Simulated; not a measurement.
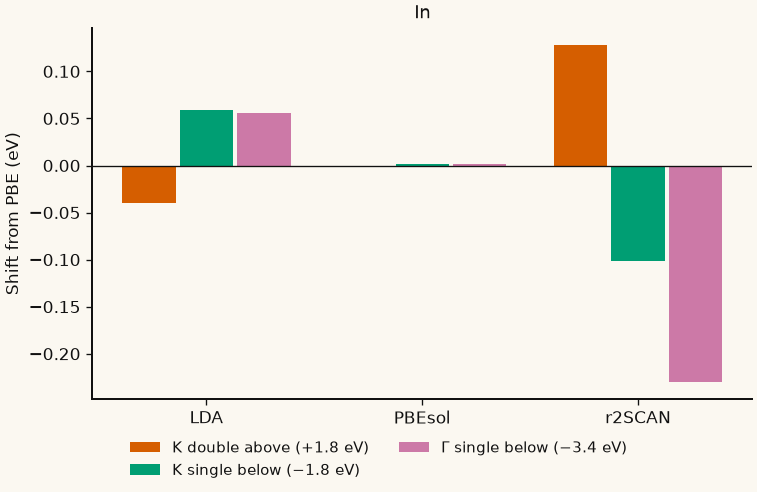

Levels near the Fermi level of hcp In, space group P6_3/mmc (No. 194), 2 atoms in the cell (a = 3.335 Å, c = 5.509 Å (hexagonal axes)), a metal, by four methods on one cell, as shifts from PBE. Each level is counted from the Fermi level of its run and named by k point, degeneracy (spin aside) and side; the legend gives its PBE energy.

### Which method departs most from PBE, and how?

r2SCAN: it moves K double above by +0.13 eV, K single below by −0.10 eV and Γ single below by −0.23 eV. At these levels the other methods stay within 0.06 eV of PBE.

| method | K double above (eV) | K single below (eV) | Γ single below (eV) |
| --- | --- | --- | --- |
| LDA | 1.78 | −1.77 | −3.36 |
| PBE | 1.82 | −1.83 | −3.41 |
| PBEsol | 1.82 | −1.82 | −3.41 |
| r2SCAN | 1.95 | −1.93 | −3.64 |

Settings. LDA: all-electron LAPW, 9×9×5 k mesh, Fermi-Dirac smearing of 0.05 eV. PBE: all-electron LAPW, 9×9×5 k mesh, Fermi-Dirac smearing of 0.05 eV. PBEsol: all-electron LAPW, 9×9×5 k mesh, Fermi-Dirac smearing of 0.05 eV. r2SCAN: all-electron LAPW, 9×9×5 k mesh, Fermi-Dirac smearing of 0.05 eV. No run carries moments or holds spin-orbit coupling.

Spin-orbit coupling is left out, which matters for In. The k mesh is thin for a metal, so its Fermi level is uncertain. This isn't the form of In at room conditions, which is tetragonal. The Fermi levels are those of this mesh and smearing.

Wall-clock times with 2 atoms in the input: LDA single point, 6.6 s; PBEsol single point, 7.3 s; r2SCAN single point, 9.7 s; PBE single point, 13 s. They ran on one thread of Arm Neoverse N1 or Arm Neoverse V2. Launch command: `dft run input.yaml --threads 1 --pin off --max-ram 3072MiB --backend cpu --events-out ev --progress --plain --runs-dir out`. Each time covers all that its run computed. The hosts were shared, and the program was a development build.
